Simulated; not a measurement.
# Two runs on PtTe₂

System: PtTe₂ (P-3m1, 3 atoms in the cell).
Method of run A: DFT PBE+D3(BJ), scalar-relativistic, plane waves, PAW, no spin polarisation.

The structure derives from an entry of the Crystallography Open Database. Text and figures count atoms from 1; the logs count them from 0 in places.

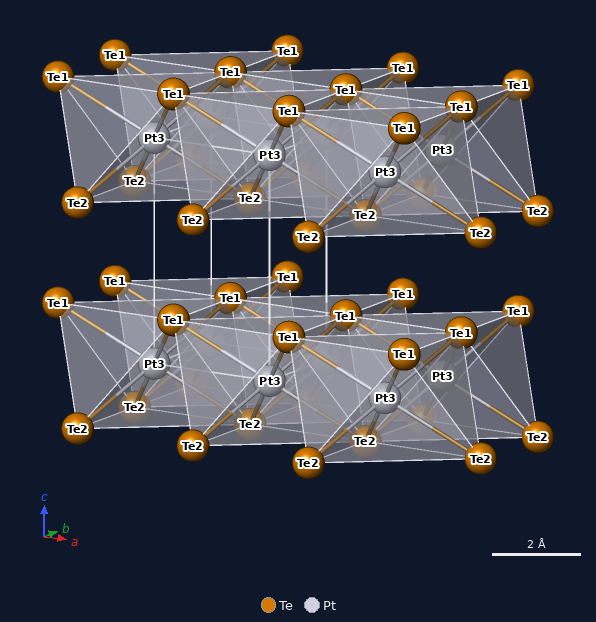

Fig. 1: The structure as given in the input (polyhedral view of the cell of the calculation, repeated 2 × 1 × 1, seen slightly off an axis; polyhedra are completed across the faces of the cell; atoms are numbered from 1 in the order of the input).

### Input file, run A
```yaml
crystal:
  lattice:
    - [4.01, 0.0, 0.0]
    - [-2.005, 3.4727618692, 0.0]
    - [0.0, 0.0, 5.201]
  atoms:
    - { symbol: Te, position: [0.3333333333, 0.6666666667, 0.25] }
    - { symbol: Te, position: [0.6666666667, 0.3333333333, 0.75] }
    - { symbol: Pt, position: [0.0, 0.0, 0.0] }
basis:
  ecutwfc: 420
kpoints:
  mp_grid: { grid: [12, 12, 8] }
hamiltonian:
  xc: pbe
  dispersion: d3bj
scf:
  occupations: { method: gaussian, width: 0.1 }
output:
  forces: true
  stress: true
  eigenvalues: true
  populations: true
```

Launched with:
```bash
dft run input.yaml --threads 1 --pin off --max-ram 2560MiB --backend cpu --events-out ev --progress --plain --runs-dir out
```

Hardware: 1 thread of Arm Neoverse V2, 24 GiB of memory available, shared host.

### Output, shortened to warnings, some set-up lines, iterations and results (run A)
```
Basis set: ecut = 420 eV, 1409 PW (Γ), exchange–correlation on 54×54×72 points (8 copies of the dense FFT grid, shifted against one another)
Symmetry: 12 space group operations
k-points: 131 of 1152
Initial density: superposition of atomic densities (neutral atoms: chi_scale 0, normalization atom), corrected by the library's trained network
[...]
SCF iter   1: F=—  HF=-26485.645142 eV  |F-HF|=—  |Δ(HF+E_count)|=         —  Δρ=2.53e-3  dr2=5.17e-3  ethr=1.77e-3  ⟨swp⟩=6.3  Hψ=16921  notcnv=0
SCF iter   2: F=—  HF=-26485.646395 eV  |F-HF|=—  |Δ(HF+E_count)|=   1.25e-3  Δρ=2.00e-3  dr2=4.72e-3  ethr=1.03e-5  ⟨swp⟩=2.0  Hψ=8394  notcnv=0  defer=13
SCF iter   3: F=—  HF=-26485.644854 eV  |F-HF|=—  |Δ(HF+E_count)|=   1.54e-3  Δρ=2.93e-4  dr2=6.26e-5  ethr=9.44e-6  ⟨swp⟩=2.0  Hψ=6587  notcnv=0  defer=13
SCF iter   4: F=—  HF=-26485.644853 eV  |F-HF|=—  |Δ(HF+E_count)|=   1.20e-6  Δρ=6.23e-5  dr2=1.69e-6  ethr=1.25e-7  ⟨swp⟩=2.0  Hψ=6597  notcnv=0  defer=13
SCF iter   5: F=-26485.644857 eV  HF=-26485.644857 eV  |F-HF|=7.62e-8  |Δ(HF+E_count)|=   3.69e-6  Δρ=1.15e-5  dr2=6.90e-8  ethr=3.38e-9  ⟨swp⟩=2.0  Hψ=5297  notcnv=0  …
SCF iter   6: F=-26485.644857 eV  HF=-26485.644857 eV  |F-HF|=2.38e-9  |Δ(HF+E_count)|=   1.05e-7  Δρ=2.42e-6  dr2=3.16e-9  ethr=1.38e-10  ⟨swp⟩=6.3  Hψ=17670  notcnv=0
SCF 1 converged in 6 iterations: F = -26485.644857 eV  dr2 = 3.16e-9
SCF converged after 6 iterations
Free energy (F): -26485.644857 eV
Harris-Foulkes:  -26485.644857 eV  (|F-HF|=2.38e-9)
Internal energy: -26485.639497 eV  (E = F + TS)
E sigma→0 (E₀):  -26485.642177 eV
Entropy (-TS):   -0.005359 eV (-1.786 meV/atom)
Fermi energy:    14.168974 eV
--- Per-component energies (eV) ---
  E_band       = -688.954970
  E_kinetic    = 1004.243729
  E_local      = -4539.266499  (includes V_loc(G=0)·N_el)
  E_nonlocal   = -421.448286
  E_hartree    = 2416.036209
  E_xc         = -513.067840
  E_vxc        = -514.821318  (∫ρ·V_xc dr)
  E_paw        = -18779.471436  (= ΣΔE_a)
  E_vpaw       = -1049.737455  (= ΣTr[D̂ρ^β])
  E_aug_tail   = -0.000137  (compensation charges beyond the density's cutoff)
  E_ewald      = -5650.971506
  E_disp       = -1.693731  (pairwise vdW)
  E_smearing   = -0.005359  (= −TS)
  E_closure    = -0.000000  (closes the sum)
  Σ components = -26485.644857   (vs F -26485.644857, Δ=0.00e0)
--- Forces (eV/Å), atoms counted from 1 ---
  atom   1  Te    -0.00000000     0.00000000     1.04038021
  atom   2  Te     0.00000000    -0.00000000    -1.04038021
  atom   3  Pt     0.00000000    -0.00000000     0.00000000
  max |Σ_I F_I| component: 1.45e-19 eV/Å
--- Stress (GPa, compression-positive) ---
        5.412799      -0.000000      -0.000000
       -0.000000       5.412799       0.000000
       -0.000000       0.000000       3.667821
  P = ⅓ Tr σ = 4.8311 GPa (48.311 kbar)
--- Löwdin populations: 3 sites ---
  site symbol       q [e]
     0     Te     15.9720
     1     Te     15.9720
     2     Pt     17.7842
  spilling = 0.005435 (of n_electrons = 50.000000)
```

Run B used a changed input.

### The two runs side by side

```csv
quantity,run A,run B
outcome,converged,converged
free energy per atom (eV),−8828.5483,−8828.5483
"energy per atom, smearing taken to zero (eV)",−8828.5474,−8828.5477
gap on the mesh (eV),0.00,0.00
pressure (GPa),4.83,4.83
largest force (eV/Å),1.040,1.070
SCF iterations,6,6
irreducible k-points,131,24
plane waves at Γ,1409,1409
wall time (shared host),14 s,2.3 s
```

What was changed in the input?

The change (lines with − go, lines with + come):
```diff
-  mp_grid: { grid: [12, 12, 8] }
+  mp_grid: { grid: [6, 6, 4] }
-  populations: true
```

The free energy of run B is 0.01 meV per atom higher, which measures how much it depends on this numerical setting. The largest force goes from 1.040 to 1.070 eV/Å. The number of SCF iterations is the same. The irreducible k-points go from 131 to 24. On the same kind of shared host run B took about 0.17 times as long.

### Output, shortened to warnings, some set-up lines, iterations and results (run B)
```
Basis set: ecut = 420 eV, 1409 PW (Γ), exchange–correlation on 54×54×72 points (8 copies of the dense FFT grid, shifted against one another)
Symmetry: 12 space group operations
k-points: 24 of 144
Initial density: superposition of atomic densities (neutral atoms: chi_scale 0, normalization atom), corrected by the library's trained network
[...]
SCF iter   1: F=—  HF=-26485.644976 eV  |F-HF|=—  |Δ(HF+E_count)|=         —  Δρ=2.76e-3  dr2=5.32e-3  ethr=1.77e-3  ⟨swp⟩=6.2  Hψ=3105  notcnv=0
SCF iter   2: F=—  HF=-26485.646673 eV  |F-HF|=—  |Δ(HF+E_count)|=   1.70e-3  Δρ=2.66e-3  dr2=7.08e-3  ethr=1.06e-5  ⟨swp⟩=2.0  Hψ=1524  notcnv=0  defer=1
SCF iter   3: F=—  HF=-26485.644852 eV  |F-HF|=—  |Δ(HF+E_count)|=   1.82e-3  Δρ=3.73e-4  dr2=1.09e-4  ethr=1.06e-5  ⟨swp⟩=2.0  Hψ=1272  notcnv=0  defer=1
SCF iter   4: F=—  HF=-26485.644829 eV  |F-HF|=—  |Δ(HF+E_count)|=   2.35e-5  Δρ=7.91e-5  dr2=7.85e-6  ethr=2.17e-7  ⟨swp⟩=2.0  Hψ=1273  notcnv=0  defer=1
SCF iter   5: F=—  HF=-26485.644820 eV  |F-HF|=—  |Δ(HF+E_count)|=   8.97e-6  Δρ=2.42e-5  dr2=8.05e-7  ethr=1.57e-8  ⟨swp⟩=2.0  Hψ=1208  notcnv=0  defer=1
SCF iter   6: F=-26485.644820 eV  HF=-26485.644820 eV  |F-HF|=3.86e-10  |Δ(HF+E_count)|=   1.25e-7  Δρ=4.52e-6  dr2=1.80e-8  ethr=2.00e-10  ⟨swp⟩=8.4  Hψ=3235  notcnv=0
SCF 1 converged in 6 iterations: F = -26485.644820 eV  dr2 = 1.80e-8
SCF converged after 6 iterations
Free energy (F): -26485.644820 eV
Harris-Foulkes:  -26485.644820 eV  (|F-HF|=3.86e-10)
Internal energy: -26485.641282 eV  (E = F + TS)
E sigma→0 (E₀):  -26485.643051 eV
Entropy (-TS):   -0.003538 eV (-1.179 meV/atom)
Fermi energy:    14.168782 eV
--- Per-component energies (eV) ---
  E_band       = -689.010562
  E_kinetic    = 1004.232963
  E_local      = -4539.172440  (includes V_loc(G=0)·N_el)
  E_nonlocal   = -421.475342
  E_hartree    = 2415.981642
  E_xc         = -513.070163
  E_vxc        = -514.826028  (∫ρ·V_xc dr)
  E_paw        = -18779.472567  (= ΣΔE_a)
  E_vpaw       = -1049.740185  (= ΣTr[D̂ρ^β])
  E_aug_tail   = -0.000138  (compensation charges beyond the density's cutoff)
  E_ewald      = -5650.971506
  E_disp       = -1.693731  (pairwise vdW)
  E_smearing   = -0.003538  (= −TS)
  E_closure    = 0.000000  (closes the sum)
  Σ components = -26485.644820   (vs F -26485.644820, Δ=0.00e0)
--- Forces (eV/Å), atoms counted from 1 ---
  atom   1  Te     0.00000000     0.00000000     1.06986808
  atom   2  Te     0.00000000    -0.00000000    -1.06986808
  atom   3  Pt     0.00000000     0.00000000     0.00000000
  max |Σ_I F_I| component: 5.78e-19 eV/Å
--- Stress (GPa, compression-positive) ---
        5.325808      -0.000000      -0.000000
       -0.000000       5.325808       0.000000
       -0.000000       0.000000       3.841792
  P = ⅓ Tr σ = 4.8311 GPa (48.311 kbar)
```

For both runs: Spin–orbit coupling is left out, which matters for Pt.
